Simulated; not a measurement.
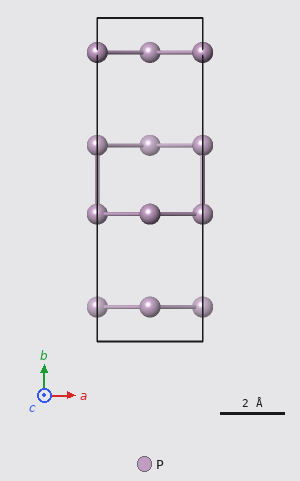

Energy scan for solid P (Cmce), in which the cell is strained equally along x and y, with the atoms kept at their fractional coordinates. x, y and z are the Cartesian axes of the input. The picture shows the reference cell. Style: ball-and-stick. Shown: the conventional cell (2 times the calculation's cell), repeated 1 × 1 × 1 with one cell outlined, along the c axis. Lengths and directions refer to the drawn axes.

Method: DFT PBE+D3(BJ), scalar-relativistic, plane waves, PAW. Set-up: plane-wave cutoff 420 eV; k-point mesh 16 × 16 × 12; occupations gaussian; smearing width 0.15 eV; no spin polarisation. Energies (free energies at the smearing named) are counted from the relaxed crystal.

The input:
```yaml
crystal:
  lattice:
    - [1.6612621438, -5.0957604168, 0.0]
    - [1.6612621438, 5.0957604168, 0.0]
    - [0.0, 0.0, 4.1668618235]
  atoms:
    - { symbol: P, position: [0.1063803446, 0.8936196554, 0.9280972034] }
    - { symbol: P, position: [0.6063803446, 0.3936196554, 0.5719027966] }
    - { symbol: P, position: [0.8936196554, 0.1063803446, 0.0719027966] }
    - { symbol: P, position: [0.3936196554, 0.6063803446, 0.4280972034] }
basis:
  ecutwfc: 420
kpoints:
  mp_grid: { grid: [16, 16, 12] }
hamiltonian:
  xc: pbe
  dispersion: d3bj
scf:
  occupations: { method: gaussian, width: 0.15 }
output:
  forces: true
  stress: true
  eigenvalues: true
  write_density: true
  write_potential: true
  elf: true
  volumetric_format: npy
```

Launched with:
```bash
dft run input.yaml --threads 1 --pin off --max-ram 2560MiB --backend cpu --events-out ev --progress --plain --runs-dir out
```

### Predict the energy profile (the strain: −0.0200, −0.0150, −0.0100, −0.0050, 0.0000, 0.0050, 0.0100, 0.0150, 0.0175, 0.0200).

```tsv
strain	energy change (meV/atom)
−0.0200	10.5
−0.0150	5.8
−0.0100	2.6
−0.0050	0.6
0.0000	0.0
0.0050	0.6
0.0100	2.4
0.0150	5.4
0.0175	7.3
0.0200	9.5
```

Of the computed points the lowest is at the strain 0.00, 0.0 meV/atom. At the ends of the scan the energy is 10.5 meV/atom (−0.02) and 9.5 meV/atom (0.02). The curvature at zero strain, (1/V) d²E/dε², is about 450 GPa; it is C₁₁ + C₂₂ + 2C₁₂ with clamped ions. The distortion keeps the space group Cmce. At the strain −0.02 the cell of the drawing goes a 3.323 → 3.256 Å, b 10.192 → 9.988 Å.

As a plot:

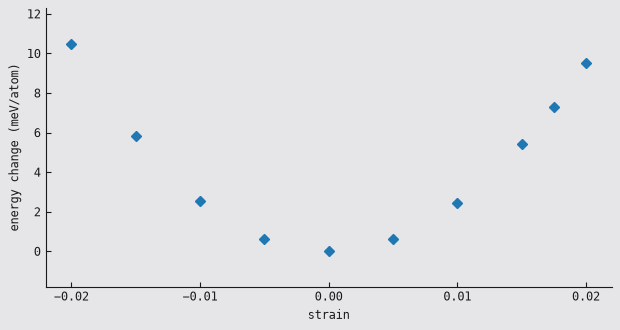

Time and hardware: 10 of the runs behind this (PBE+D3(BJ) single point; inputs of 4 atoms) took 12 to 18 s of wall time each (median 13 s), on one thread of Intel Xeon 6975P-C (Granite Rapids). The hosts were shared, and the program was a development build.
